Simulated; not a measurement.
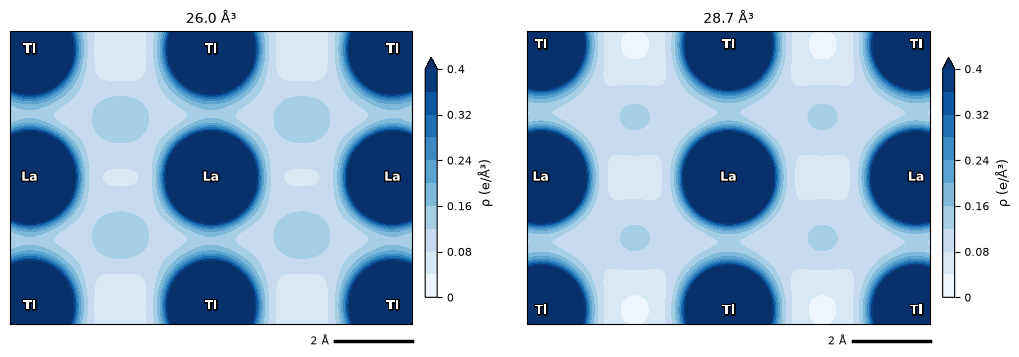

LaTl$_{3}$. The valence pseudo-density of cells scaled evenly to different volumes (given per atom above each panel), on the (110) plane of each (indices in the axes of the cell below), at one length scale and on one colour scale.

The calculation used Kohn-Sham DFT of a periodic cell, PBE, built-in PAW.

The largest cell:

```
CELL_PARAMETERS angstrom
4.86215 0.00000 0.00000
0.00000 4.86215 0.00000
0.00000 0.00000 4.86215
ATOMIC_POSITIONS crystal
Tl 0.50000 0.50000 0.00000
Tl 0.50000 0.00000 0.50000
Tl 0.00000 0.50000 0.50000
La 0.00000 0.00000 0.00000
```

| volume (Å³/atom) | La–Tl contact in the plane (Å) | ρ at its midpoint (e/Å³) | pressure (GPa) | 
| --- | --- | --- | --- |
| 25.97 | 3.324 | 0.151 | 7.7 | 
| 26.53 | 3.348 | ? | ? | 
| 28.74 | 3.438 | 0.127 | 1.2 | 

What values belong in the row with question marks?

Over the known rows ln ρ falls by 1.52 per Å of La–Tl distance (the line through the two), which gives 0.146 e/Å³ at 3.348 Å; the calculation gives 0.146 e/Å³. For the pressure, a straight line in volume between the neighbouring rows gives 6.4 GPa; the calculation gives 6.1.

Run times: 3 timed runs behind this (PBE single point; inputs of 4 atoms) took 2.2 to 2.7 s of wall time each, on 2 threads of Arm Neoverse V1. Launch command: `dft run input.yaml --threads 2 --pin off --max-ram 5120MiB --backend cpu --events-out ev --progress --plain --runs-dir out`. The hosts were shared, so the times are rough. The program was a development build.
